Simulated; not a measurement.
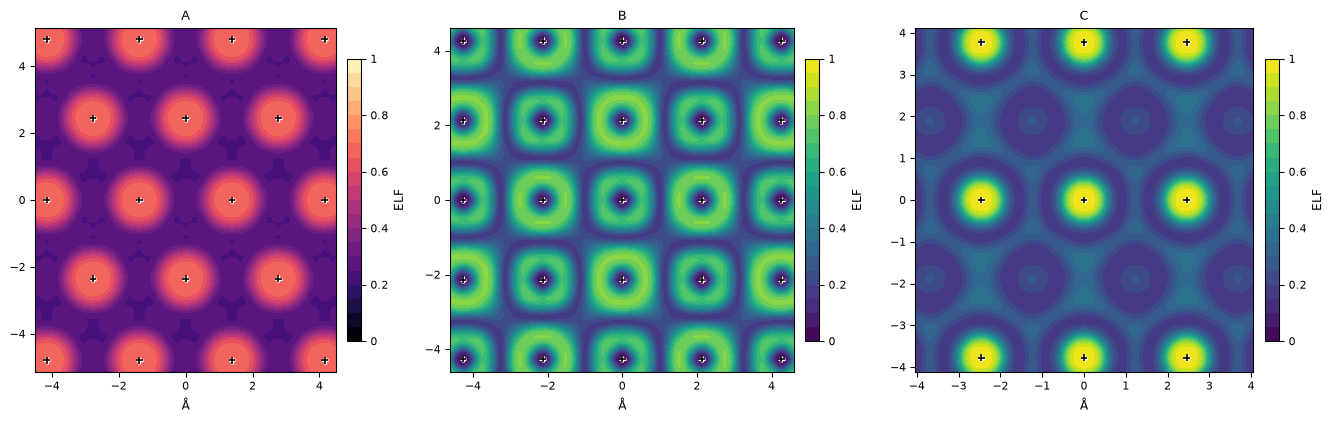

The electron localisation function of 3 systems, each on a plane through atoms (crosses mark nuclei in the plane).

Level of theory: DFT PBEsol, scalar-relativistic, plane waves, PAW.

System 1: W3N4, the (001) plane of the conventional cell. Space group Pm-3m; changed on purpose from its base cell (equal strain along all axes, cell held, atoms relaxed: +2.0 %); computed pressure about −19 GPa in this cell.

```
W N
1.0
     4.26347    0.00000    0.00000
     0.00000    4.26347    0.00000
     0.00000    0.00000    4.26347
W N
3 4
Direct
  0.50000 0.50000 0.00000
  0.00000 0.50000 0.50000
  0.50000 0.00000 0.50000
  0.50000 0.50000 0.50000
  0.50000 0.00000 0.00000
  0.00000 0.50000 0.00000
  0.00000 0.00000 0.50000
```

System 2: Co, the (100) plane of the conventional cell. Space group P6₃/mmc; changed on purpose from its base cell (strain +0.000 along x and y, -0.050 along z, atoms carried along); computed pressure about 15 GPa in this cell; spin-polarised.

```
Co
1.0
     2.45642    0.00000    0.00000
    -1.22821    2.12732    0.00000
     0.00000    0.00000    3.77094
Co
2
Cartesian
  0.0000 1.4182 0.9427
  1.2282 0.7091 2.8282
```

System 3: Pt, the (011) plane of the conventional cell. Space group P4/nmm; not relaxed (largest force 0.7 eV/Å).

```xyz
2
Lattice="0.0000 -1.9579 -1.9579 0.0000 1.9579 -1.9579 3.9158 0.0000 0.0000" Properties=species:S:1:pos:R:3 pbc="T T T"
Pt    1.0039    0.9789   -0.9789
Pt    2.9119   -0.9789   -0.9789
```

### Match each panel to its system.

Panel A is system 3, Pt: the plane holds Pt. Pt–Pt (2.73 Å): the ELF is about 0.30 at the midpoint (no shared electron pair shows on this line). Panel B is system 1, W3N4: the plane holds W and N. W–N (2.13 Å): the ELF peaks at about 0.80 in the valence shell of N, 0.6 Å from its nucleus, and is about 0.15 at the midpoint. Panel C is system 2, Co: the plane holds Co. Co–Co (2.46 Å): the ELF is about 0.25 at the midpoint (no localised pair shows between them).

Time and hardware: 3 timed runs behind this (PBEsol single point; inputs of 2 to 7 atoms) took 3.8 to 35 s of wall time each, on 2 threads of Arm Neoverse V2. Launch command: `dft run input.yaml --threads 2 --pin off --max-ram 5120MiB --backend cpu --events-out ev --progress --plain --runs-dir out`. The hosts were shared with other jobs. The program was a development build.
